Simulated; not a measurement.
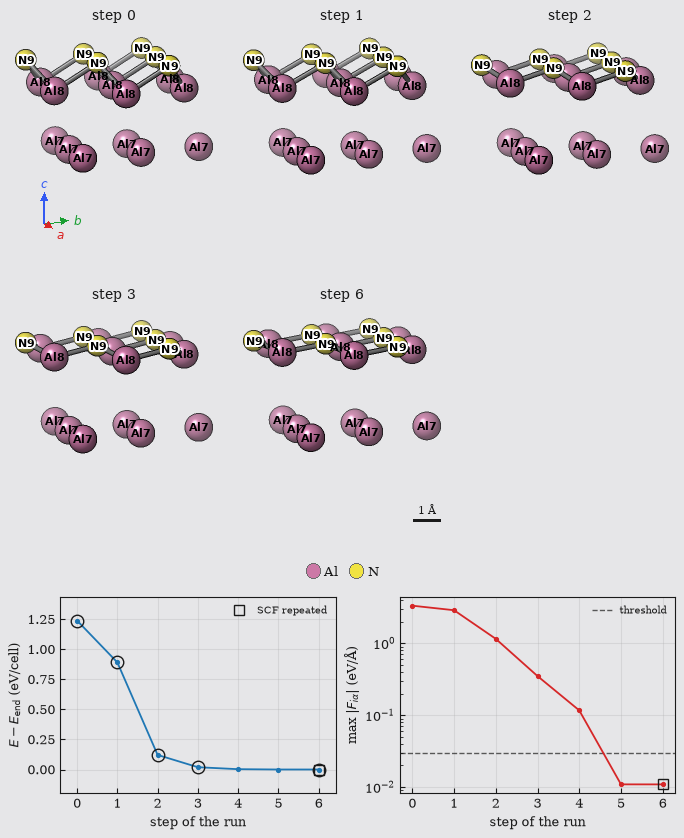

Frames of a constrained relaxation of a slab of composition Al$_{8}$N (cut from the P6_3/mmc phase), marked on the history of the run. A ball-and-stick model of the atoms within 4.2 Å of the atom that moves most (axes of the 3 × 3 repeat of the cell, outlined in the plane, without the vacuum), seen slightly off an axis.

Case: N put at a hollow Al-Al-Al site. The slab is the (0 0 1) face of Al with N on it. 4 atoms are held fixed.

Method: DFT PBEsol, scalar-relativistic, plane waves, PAW. Set-up: plane-wave cutoff 420 eV; k-point mesh 12 × 12 × 1; occupations gaussian; smearing width 0.1 eV; no spin polarisation; dipole correction; atoms relaxed in a fixed cell; force threshold 0.03 eV/Å; at most 70 steps.

What happens along the run?

Answer. The atom that moves furthest is Al8 (0.65 Å along the normal (+c)). Largest moves by element: Al 0.65 Å, N 0.07 Å. The lattice vectors keep their values. Among the contacts that change: Al8–N9 1.929 → 1.663 Å. Bond angles that change, for instance: N9–Al8–N9 94.6° → 117.0°, Al8–N9–Al8 94.6° → 117.0°. The energy falls by 1.238 eV per cell of the calculation in 5 accepted moves (6 points after the start). Largest force component left free by the constraints: 3.3 eV/Å at the start, 0.011 eV/Å at the end. 1 step only repeated the SCF at the same geometry. From step 0 to 1: Al8 moves most (0.09 Å), energy −0.348 eV per cell of the calculation. From step 1 to 2: Al8 moves most (0.19 Å), energy −0.769 eV per cell of the calculation. From step 2 to 3: Al8 moves most (0.19 Å), energy −0.102 eV per cell of the calculation. From step 3 to 6: Al8 moves most (0.17 Å), energy −19.1 meV per cell of the calculation.

Limits of the set-up: the cell has an odd number of electrons but was run without spin polarisation; the periodic images lie only 2.8 Å apart, so the values are limited by the cell's size.

The PBEsol relaxation behind this (9 atoms in its input) took 40 s (wall time) on one thread of AMD EPYC 9R45 (Zen 5), with a peak memory of 0.51 GiB. Command: `dft run input.yaml --threads 1 --pin off --max-ram 2560MiB --backend cpu --events-out ev --progress --plain --runs-dir out`. The host was shared, and the program was a development build.
